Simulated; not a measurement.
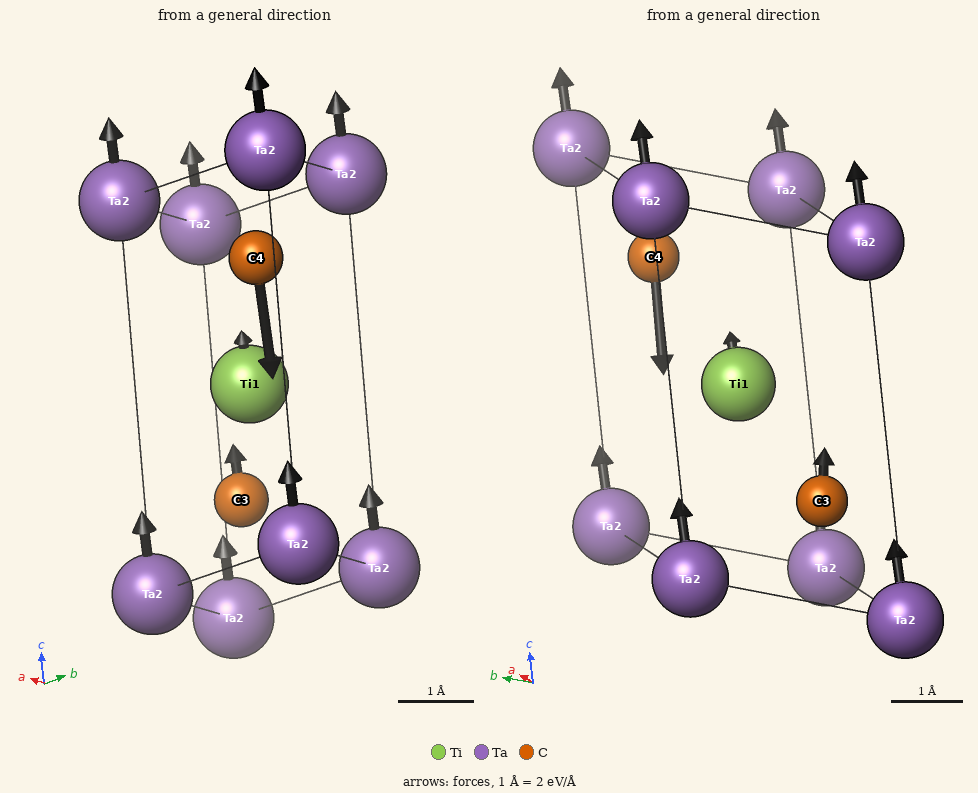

Figure: spheres-only view from two general directions. Thin lines show the cell (the run's own, in a reduced setting), with boundary atoms drawn in all their periodic places. The arrows are the computed forces on the atoms.

System: TaTiC₂. The numbers come from DFT PBE, scalar-relativistic, plane waves, PAW, using cutoff 420 eV, k-points about 0.16 Å⁻¹ apart, Gaussian smearing of 0.1 eV, no spin polarisation.

Would an optimiser stop at this geometry?

No. The atoms still feel forces of up to about 2.7 eV/Å, far above a usual threshold of 0.01 to 0.03 eV/Å.

Where is the maximum force, and how large is it?

C4, about 2.7 eV/Å.

Its origin is a structure listed in the Materials Project. The cell was then strained or its atoms displaced on purpose. A calculation with the program used it as input.

Run time: the PBE single point behind this (4 atoms in its input) took 81 s of wall time on one thread (processor not recorded). The program was a development build.
